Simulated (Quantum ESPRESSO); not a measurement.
## Run report: SiO2, band-structure run (part 2 of 2)

Continued. System: SiO2 (P3₁21, 9 atoms in the cell). Method: Kohn-Sham DFT of a periodic cell, PBE with D3, JTH 2.0 PBE, no spin polarisation (Quantum ESPRESSO 7.5); cutoff 489.81 eV, 6×6×5 k-mesh, fermi-dirac of 0.025 eV. The structure derives from a Materials Project entry.

Geometry of the input (Å; fractional positions):
```
4.9150  0.0000  0.0000
-2.4575  4.2565  0.0000
0.0000  0.0000  5.4313
Si -0.0000  0.4689  0.6667
Si 0.4689  0.0000  0.3333
Si 0.5311  0.5311  0.0000
O  0.8558  0.5866  0.8818
O  0.4134  0.2692  0.2151
O  0.7308  0.1442  0.5484
O  0.5866  0.8558  0.1182
O  0.2692  0.4134  0.7849
O  0.1442  0.7308  0.4516
```

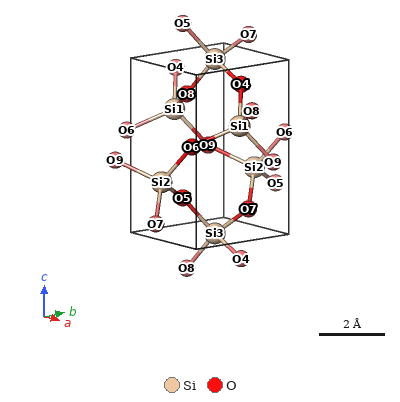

Fig. 1: The structure as given in the input (ball-and-stick view of the cell of the calculation, seen at an oblique angle; neighbours outside the cell are drawn fainter; atoms are numbered from 1 in the order of the input).

## Log, continued
```
     iteration #  7     ecut=    36.00 Ry     beta= 0.50
     Davidson diagonalization with overlap
     ethr =  1.40E-08,  avg # of iterations = 11.2

     negative rho (up, down):  1.122E-02 0.000E+00

     total energy              =    -391.22367804 Ry
     estimated scf accuracy    <       0.00000043 Ry

     iteration #  8     ecut=    36.00 Ry     beta= 0.50
     Davidson diagonalization with overlap
     ethr =  8.96E-10,  avg # of iterations =  5.1

     negative rho (up, down):  1.122E-02 0.000E+00

     total energy              =    -391.22367829 Ry
     estimated scf accuracy    <       0.00000004 Ry

     iteration #  9     ecut=    36.00 Ry     beta= 0.50
     Davidson diagonalization with overlap
     ethr =  7.38E-11,  avg # of iterations =  3.5

     negative rho (up, down):  1.121E-02 0.000E+00

     End of self-consistent calculation

          k = 0.0000 0.0000 0.0000 (  2821 PWs)   bands (ev):

   -16.9096 -15.3967 -15.3967 -14.7443 -14.7151 -14.7151  -5.7430  -5.7430
    -2.9178  -2.8772  -2.7070  -2.7070  -0.4076  -0.4076  -0.1502   0.0687
     1.0450   1.0450   1.0705   1.5100   1.5100   1.8133   2.2031   2.2031
     8.4311  11.7782  11.7782  12.2549  12.2549  13.4350  14.1612  14.7234
    15.1263

          k = 0.0000 0.0000 0.1810 (  2792 PWs)   bands (ev):

   -16.8321 -15.8376 -15.0204 -14.7434 -14.7273 -14.7019  -6.4068  -4.9229
    -3.0734  -2.9449  -2.9162  -2.4073  -0.4934  -0.2182  -0.1015   0.2035
     0.8597   0.9692   1.0326   1.1494   1.4910   1.9135   2.2429   2.3859
     8.8255  11.6038  11.8119  11.8595  12.5918  13.4469  13.6686  14.7668
    14.7834

          k = 0.0000 0.0000 0.3620 (  2798 PWs)   bands (ev):

   -16.6079 -16.2621 -14.7990 -14.7409 -14.7359 -14.6931  -6.7811  -4.1083
    -3.4604  -3.0632  -3.0371  -2.1727  -0.3409  -0.1210  -0.0693   0.4274
     0.6173   0.6972   0.8246   1.0027   1.3428   2.1566   2.3794   2.3927
     9.8039  10.9528  11.5817  11.8784  12.6008  13.0896  13.9013  14.2901
    14.2953

          k = 0.0000 0.1925 0.0000 (  2773 PWs)   bands (ev):

   -16.8284 -15.4856 -15.3838 -14.7734 -14.7326 -14.7179  -5.7793  -5.5600
    -2.9412  -2.8911  -2.8219  -2.5579  -0.5369  -0.3479  -0.1238   0.2398
     0.7717   1.0113   1.0537   1.4550   1.5156   1.7240   2.2525   2.2883
     8.8577  11.7545  11.8173  12.2711  12.4028  13.5563  13.8069  14.5454
    14.8975

          k = 0.0000 0.1925 0.1810 (  2792 PWs)   bands (ev):

   -16.7552 -15.8354 -15.0958 -14.7669 -14.7488 -14.7114  -6.2624  -4.9288
    -3.2293  -2.9221  -2.7321  -2.4599  -0.5952  -0.2032  -0.0704   0.2831
     0.6354   0.9556   1.0541   1.2045   1.5649   1.8190   2.1919   2.4192
     9.2041  11.6276  11.8433  11.9642  12.6671  13.3356  13.7670  14.2808
    14.9034

          k = 0.0000 0.1925 0.3620 (  2797 PWs)   bands (ev):

   -16.5460 -16.2201 -14.8998 -14.7756 -14.7508 -14.7073  -6.5827  -4.2082
    -3.6152  -2.9726  -2.8780  -2.2317  -0.4787  -0.2017  -0.0612   0.3382
     0.5183   0.8836   0.9220   1.1321   1.4142   2.0513   2.3197   2.3366
    10.0812  11.0822  11.7473  11.9131  12.6630  13.0477  13.7403  14.0187
    14.5539

          k = 0.0000 0.3849 0.0000 (  2806 PWs)   bands (ev):

   -16.6103 -15.7362 -15.3560 -14.8074 -14.7631 -14.7348  -5.8498  -5.1370
    -3.1788  -2.9402  -2.8562  -2.2596  -0.6230  -0.2426  -0.1151   0.2594
     0.4444   0.8748   0.9648   1.4162   1.5035   1.6927   2.2641   2.4157
     9.8613  11.7740  11.8859  12.3940  12.7825  13.1328  13.5645  14.4295
    14.7683

          k = 0.0000 0.3849 0.1810 (  2798 PWs)   bands (ev):

   -16.5541 -15.8711 -15.2748 -14.8018 -14.7809 -14.7289  -5.9715  -4.8937
    -3.4632  -2.8810  -2.6552  -2.3704  -0.6922  -0.2691  -0.0297   0.2526
     0.5641   0.8455   0.9597   1.3789   1.5806   1.7002   2.2221   2.3733
    10.1214  11.6373  11.8859  12.3969  12.7821  13.0342  13.9021  13.9639
    14.6850

          k = 0.0000 0.3849 0.3620 (  2793 PWs)   bands (ev):

   -16.4179 -16.0828 -15.2078 -14.8148 -14.7665 -14.7275  -6.1001  -4.4995
    -3.7938  -2.8529  -2.6081  -2.3755  -0.6567  -0.4776   0.0889   0.2716
     0.5253   0.9596   1.0883   1.3023   1.5433   1.8707   2.0822   2.3078
    10.7937  11.3522  11.9579  12.1806  12.9120  13.0778  13.2367  14.0014
    14.2412

          k = 0.0000-0.5774 0.0000 (  2792 PWs)   bands (ev):

   -16.4220 -15.9468 -15.3410 -14.8168 -14.7777 -14.7454  -5.8835  -4.8700
    -3.3765  -2.9064  -2.8931  -2.0937  -0.5545  -0.3827  -0.1496   0.2516
     0.4364   0.7716   0.8725   1.4191   1.4957   1.7443   2.2370   2.4676
    10.6908  11.4497  12.1474  12.1892  13.0620  13.1309  13.7526  13.8051
    14.4140

          k = 0.0000-0.5774 0.1810 (  2782 PWs)   bands (ev):

   -16.4002 -15.9359 -15.3847 -14.8150 -14.7836 -14.7396  -5.8344  -4.8315
    -3.6039  -2.8999  -2.6651  -2.2166  -0.6009  -0.5004  -0.0211   0.1925
     0.6209   0.7193   1.0212   1.3587   1.5724   1.7692   2.1244   2.4143
    10.8681  11.4970  12.0244  12.4695  12.9686  13.0729  13.4830  13.7141
    14.2652

          k = 0.0000-0.5774 0.3620 (  2804 PWs)   bands (ev):

   -16.3618 -15.9174 -15.4557 -14.8331 -14.7702 -14.7361  -5.7488  -4.7674
    -3.8457  -2.8213  -2.4739  -2.4407  -0.6649  -0.6387   0.0906   0.3438
     0.5141   0.9279   1.2185   1.3753   1.5481   1.8175   1.8935   2.3374
    11.2262  11.6785  12.1015  12.4467  12.8047  12.9645  13.1592  13.6004
    14.0658

          k = 0.1667 0.2887 0.0000 (  2803 PWs)   bands (ev):

   -16.6762 -15.6550 -15.3703 -14.7998 -14.7585 -14.7269  -5.8420  -5.2330
    -3.1815  -2.9323  -2.7776  -2.3471  -0.5898  -0.3331  -0.0308   0.3498
     0.3785   0.9000   1.0970   1.2943   1.6031   1.6477   2.2609   2.3959
     9.5694  11.7711  11.9304  12.3821  12.5904  13.3223  13.5168  14.5404
    14.6973

          k = 0.1667 0.2887 0.1810 (  2790 PWs)   bands (ev):

   -16.6148 -15.8453 -15.2421 -14.7938 -14.7642 -14.7272  -6.0468  -4.8984
    -3.4390  -2.8912  -2.6300  -2.4001  -0.6482  -0.2013  -0.0835   0.1961
     0.5145   0.9518   1.0433   1.3113   1.5901   1.7180   2.1468   2.4364
     9.8353  11.6688  12.0677  12.2264  12.7163  13.0729  13.4775  14.2325
    14.7658

          k = 0.1667 0.2887 0.3620 (  2793 PWs)   bands (ev):

   -16.4507 -16.1267 -15.1218 -14.8002 -14.7568 -14.7322  -6.2364  -4.3943
    -3.7885  -2.8560  -2.6985  -2.3168  -0.6143  -0.3930   0.0502   0.2083
     0.5300   0.9463   1.0941   1.2937   1.5147   1.8628   2.1586   2.3181
    10.5261  11.3901  11.8765  12.2593  12.6570  13.0201  13.3642  13.9397
    14.4355

          k = 0.1667 0.4811 0.0000 (  2800 PWs)   bands (ev):

   -16.4286 -15.9279 -15.3602 -14.8144 -14.7737 -14.7451  -5.9056  -4.7725
    -3.5910  -2.8827  -2.7829  -2.0979  -0.5408  -0.3361  -0.2067   0.2919
     0.4435   0.7622   0.9350   1.2584   1.4704   1.8496   2.2109   2.4773
    10.5832  11.6918  12.0001  12.4374  12.9027  13.1204  13.4273  13.9461
    14.5255

          k = 0.1667 0.4811 0.1810 (  2806 PWs)   bands (ev):

   -16.4017 -15.9348 -15.3808 -14.8125 -14.7895 -14.7402  -5.8468  -4.7506
    -3.7407  -2.8713  -2.6312  -2.2314  -0.6454  -0.3685  -0.1341   0.3205
     0.5492   0.7493   1.0268   1.2923   1.5602   1.7975   2.1543   2.3828
    10.7603  11.7384  11.9354  12.5675  12.7799  13.0696  13.4077  14.0338
    14.2329

          k = 0.1667 0.4811 0.3620 (  2804 PWs)   bands (ev):

   -16.3551 -15.9436 -15.4234 -14.8278 -14.7771 -14.7481  -5.7418  -4.7248
    -3.9309  -2.7738  -2.5122  -2.4383  -0.7064  -0.5056  -0.0060   0.3458
     0.5899   0.8027   1.2847   1.3922   1.6067   1.7926   1.9714   2.2165
    11.1682  11.7182  12.0650  12.4988  12.7889  13.0273  13.1263  13.7574
    14.0785

          k = 0.3333 0.5774 0.0000 (  2787 PWs)   bands (ev):

   -16.1783 -16.1783 -15.3729 -14.8153 -14.7629 -14.7629  -5.9417  -4.1988
    -4.1988  -2.7981  -2.7981  -1.9994  -0.4105  -0.4105  -0.3436   0.4703
     0.4703   0.6331   0.8122   1.3088   1.3088   2.0758   2.0758   2.5044
    11.3582  11.3582  11.8721  12.9070  13.0251  13.0251  13.3103  13.3103
    14.4742

          k = 0.3333 0.5774 0.1810 (  2820 PWs)   bands (ev):

   -16.2774 -16.0172 -15.4307 -14.8109 -14.8006 -14.7468  -5.8023  -4.4941
    -4.0739  -2.8517  -2.6237  -2.1548  -0.6135  -0.3088  -0.2954   0.4764
     0.5277   0.6162   1.0789   1.2245   1.4798   1.9904   2.0396   2.3755
    11.3026  11.6054  11.9882  12.7298  12.8468  12.8763  13.5236  13.6982
    14.0563

          k = 0.3333 0.5774 0.3620 (  2808 PWs)   bands (ev):

   -16.3212 -15.8078 -15.5917 -14.8320 -14.7904 -14.7609  -5.4301  -4.9450
    -4.0363  -2.7276  -2.4863  -2.4638  -0.7386  -0.2944  -0.2713   0.5487
     0.5774   0.6181   1.4434   1.4435   1.6160   1.8407   1.8831   2.0755
    11.3465  12.0589  12.2284  12.5284  12.6731  12.7568  13.5038  13.6180
    14.1163

          k = 0.0000 0.1925-0.1810 (  2792 PWs)   bands (ev):

   -16.7557 -15.8314 -15.1061 -14.7717 -14.7306 -14.7177  -6.2634  -4.9288
    -3.2332  -2.9228  -2.7486  -2.4300  -0.5682  -0.2200  -0.0600   0.2286
     0.5897   1.0320   1.0719   1.1847   1.5953   1.7851   2.1598   2.4524
     9.1938  11.6695  11.9014  11.9873  12.5868  13.3256  13.6120  14.2541
    15.0097

          k = 0.0000 0.1925-0.3620 (  2797 PWs)   bands (ev):

   -16.5473 -16.2178 -14.9092 -14.7769 -14.7384 -14.7099  -6.5831  -4.2091
    -3.6147  -2.9694  -2.8870  -2.2196  -0.4732  -0.1953  -0.0583   0.3076
     0.4858   0.8741   1.0066   1.1048   1.4156   2.0488   2.2273   2.4255
    10.0532  11.1436  11.7006  12.0354  12.5534  13.0264  13.7537  13.9145
    14.6551

          k = 0.0000 0.3849-0.1810 (  2798 PWs)   bands (ev):

   -16.5578 -15.8510 -15.3077 -14.8008 -14.7564 -14.7375  -5.9749  -4.8948
    -3.4660  -2.9192  -2.6372  -2.3167  -0.6269  -0.2533  -0.0819   0.0630
     0.5365   0.9491   1.0926   1.3494   1.4961   1.7965   2.0679   2.4704
    10.0835  11.7220  12.1082  12.4819  12.7325  12.9894  13.1313  14.1485
    14.5664

          k = 0.0000 0.3849-0.3620 (  2793 PWs)   bands (ev):

   -16.4235 -16.0706 -15.2253 -14.8101 -14.7564 -14.7311  -6.1018  -4.5038
    -3.7887  -2.8741  -2.6124  -2.3324  -0.6346  -0.4959   0.1243   0.1886
     0.4664   1.0348   1.1413   1.3237   1.5671   1.7287   2.0511   2.3941
    10.6652  11.6528  11.9085  12.4348  12.5253  13.0318  13.2802  13.7538
    14.2087

          k =-0.1667 0.4811-0.1810 (  2806 PWs)   bands (ev):

   -16.4044 -15.9254 -15.3925 -14.8101 -14.7858 -14.7413  -5.8479  -4.7517
    -3.7408  -2.8799  -2.6266  -2.2157  -0.6099  -0.3908  -0.1546   0.2612
     0.5463   0.7780   1.1149   1.2565   1.5090   1.8756   2.0707   2.4182
    10.7450  11.6776  12.2260  12.4076  12.8375  13.0855  13.2194  13.8531
    14.3585

          k =-0.1667 0.4811-0.3620 (  2804 PWs)   bands (ev):

   -16.3573 -15.9366 -15.4312 -14.8254 -14.7753 -14.7491  -5.7425  -4.7263
    -3.9289  -2.7826  -2.5194  -2.4168  -0.7005  -0.5096  -0.0138   0.3443
     0.5426   0.8560   1.2735   1.4501   1.6097   1.7089   1.9653   2.2528
    11.1105  11.8445  12.1116  12.4956  12.6372  13.0328  13.2594  13.5776
    14.0168

     the Fermi energy is     7.2423 ev

!    total energy              =    -391.22367829 Ry
     total all-electron energy =      -391.223678 Ry
     estimated scf accuracy    <          1.1E-09 Ry
     smearing contrib. (-TS)   =       0.00000000 Ry
     internal energy E=F+TS    =    -391.22367829 Ry

     The total energy is F=E-TS. E is the sum of the following terms:
     one-electron contribution =    -101.65011276 Ry
     hartree contribution      =      78.10361933 Ry
     xc contribution           =     -57.36696196 Ry
     ewald contribution        =    -139.01397880 Ry
     DFT-D3 Dispersion         =      -0.06127658 Ry
     one-center paw contrib.   =    -171.23496751 Ry

     convergence has been achieved in   9 iterations

     negative rho (up, down):  1.121E-02 0.000E+00

     Forces acting on atoms (cartesian axes, Ry/au):

     atom    1 type  1   force =    -0.00026058    0.00045134    0.00000000
     atom    2 type  1   force =     0.00052116    0.00000000    0.00000000
     atom    3 type  1   force =    -0.00026058   -0.00045134    0.00000000
     atom    4 type  2   force =     0.00173049    0.00533746    0.00310872
     atom    5 type  2   force =    -0.00548763   -0.00117008    0.00310872
     atom    6 type  2   force =     0.00375714   -0.00416738    0.00310872
     atom    7 type  2   force =     0.00375714    0.00416738   -0.00310872
     atom    8 type  2   force =     0.00173049   -0.00533746   -0.00310872
     atom    9 type  2   force =    -0.00548763    0.00117008   -0.00310872

     Total force =     0.015738     Total SCF correction =     0.000015

     Computing stress (Cartesian axis) and pressure

     negative rho (up, down):  1.121E-02 0.000E+00
          total   stress  (Ry/bohr**3)                   (kbar)     P=        8.28
   0.00006065  -0.00000000   0.00000000            8.92       -0.00        0.00
   0.00000000   0.00006065   0.00000000            0.00        8.92        0.00
   0.00000000   0.00000000   0.00004746            0.00        0.00        6.98

=------------------------------------------------------------------------------=
   JOB DONE.
=------------------------------------------------------------------------------=
```

## Summary

- outcome: converged
- space group (tolerance 0.01 Å): P3₁21 (152)
- electrons treated: 48
- free energy: −5322.8693 eV
- Fermi energy: 7.242 eV
- gap on the k-point mesh: 5.93 eV
- gap on the band path: 5.93 eV
- pressure: 0.83 GPa
- largest force (length of the vector): 0.165 eV/Å
- hardware: 1 thread of Arm Neoverse V1, 24 GiB of memory available, shared host
- wall time: 6.7 min
- peak memory: 0.14 GiB

## Notes

Notes on the run: eigenvalues not converged; negative rho.
